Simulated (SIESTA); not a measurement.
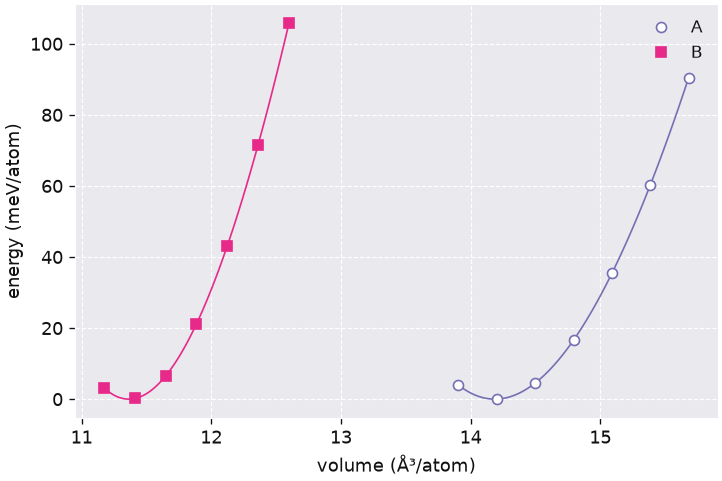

The figure compares two calculations of the energy against volume, each curve from its own zero. The first is for HfN, space group F-43m (No. 216).

The cell holds 2 atoms.

Method: DFT in numerical atomic orbitals with pseudopotentials, no spin polarisation; energies at scaled volumes of the given cell, shape and fractions fixed, counted from the fit's minimum, third-order Birch-Murnaghan fit (SIESTA 5.4.2). Level: LDA.

- k mesh: 9×9×9
- occupations: Fermi–Dirac
- smearing width: 0.05 eV
- potentials: PseudoDojo 0.4 standard, converted to PSML, two zetas on semicore shells
- program settings: basis DZP, mesh cutoff 800 Ry

In the second, Hf is replaced by Ru on all its sites, which gives RuN in the same structure. The second calculation uses k mesh 10×10×10.

### Which of A and B is the second calculation, and what did the change do?

B. The equilibrium volume falls from 14.19 to 11.36 Å³/atom (−20 %) and the bulk modulus rises from 221 to 309 GPa (+40 %).

For HfN, limits of the calculation: mulliken charges of long orbitals; short basis over semicore shells.

For RuN, limits of the calculation: mulliken charges of long orbitals.

V0 and the bulk modulus come from third-order Birch–Murnaghan fits.

Time and hardware: of two timed runs behind this (LDA equation of state; inputs of 2 atoms), the shorter needed 4.4 min of wall time and the longer 4.5 min, on one thread of Intel Xeon 6975P-C (Granite Rapids). The hosts were shared with other jobs, which can slow a run.
